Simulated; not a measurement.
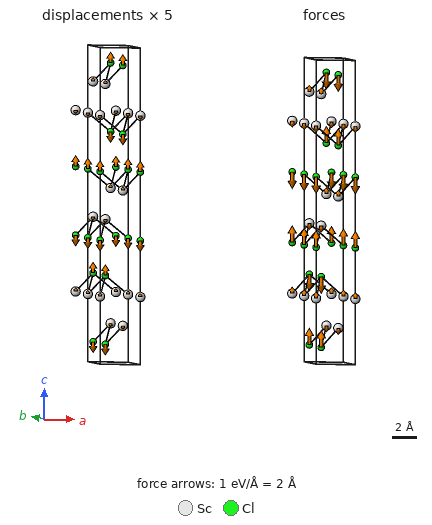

Left: crystalline ScCl (set up in R-3m) in its unrelaxed database cell, with orange arrows for the displacements applied to it (without the part that the change of the cell carries along). Right: the displaced structure with the computed forces. Besides, the cell is strained by −3.9 % along c and −2.4 % across it (volume −8.5 %). Style: ball-and-stick. Shown: the conventional cell (3 times the calculation's cell), repeated 1 × 2 × 1 with one cell outlined, from a free direction. Lengths and directions refer to the drawn axes.

The calculation used an electronic-structure code, DFT PBE, scalar-relativistic, plane waves, PAW. Settings: plane-wave cutoff 420 eV; k-point mesh 15 × 15 × 15; occupations gaussian; smearing width 0.1 eV; no spin polarisation.

Where do the forces point?

Answer. Atoms are displaced by up to 0.19 Å (root mean square over those that move 0.14 Å) relative to the cell. No relaxation follows. The space group stays R-3m (No. 166). Energy change: +54.5 meV per atom. Pressure: 1.0 GPa before, 3.2 GPa after. The principal stresses (compression positive) are 2.0 GPa along c and 3.7 GPa across it. The largest forces, 0.74 eV/Å, act on 2 Cl atoms of the calculation's cell. The forces mostly point back along the displacements (cosine −0.76).

Timing: of two timed runs behind this (PBE single point; inputs of 4 atoms), the shorter needed 53 s of wall time and the longer 98 s, on one thread (processor not recorded). Launch command: `dft run input.yaml --threads 1 --pin off --max-ram 1331MiB --backend cpu --events-out ev --progress --plain --runs-dir out`. The program was a development build.
